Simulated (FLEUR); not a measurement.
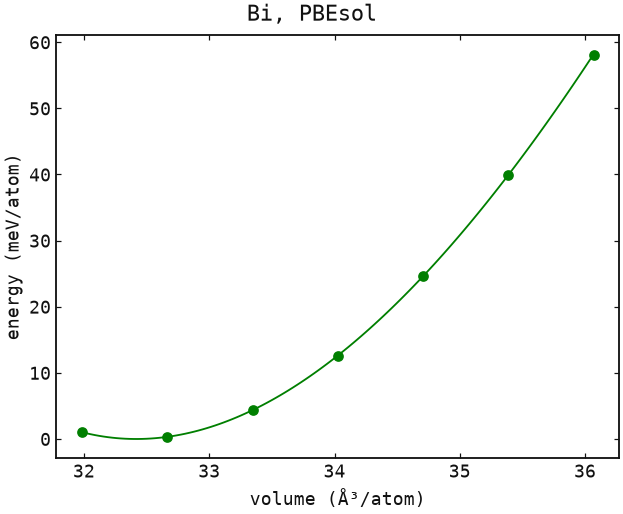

The plot gives the computed energy against volume for Bi, space group C2/m (No. 12).

Structure:
```yaml
crystal:
  lattice:
    - [3.48860, -3.13258, 0.00000]
    - [3.48860, 3.13258, 0.00000]
    - [-1.26023, 0.00000, 3.11355]
  atoms:
    - { symbol: Bi, position: [0.75306, 0.75306, 0.85738] }
    - { symbol: Bi, position: [0.24694, 0.24694, 0.14262] }
```

Calculation (FLEUR MaX-R8.1 (later development tree)): all-electron LAPW DFT, no spin polarisation; energies at scaled volumes of the given cell, shape and fractions fixed, counted from the fit's minimum, third-order Birch-Murnaghan fit. Level: PBEsol.

k mesh 6×6×9; occupations Fermi–Dirac; smearing width 0.05 eV; potentials all electron; program settings basis FLAPW, kmax 4.1 1/bohr.

> Give the fitted equation-of-state parameters.

A third-order Birch–Murnaghan fit gives V0 = 32.42 Å³/atom, B0 = 55.5 GPa and B′ = 4.7.

Keep in mind: spin-orbit coupling left out, heavy elements; the atomic fractions, and in a volume scan the shape, are frozen while scaling, which makes layered, chain and framework solids too stiff.
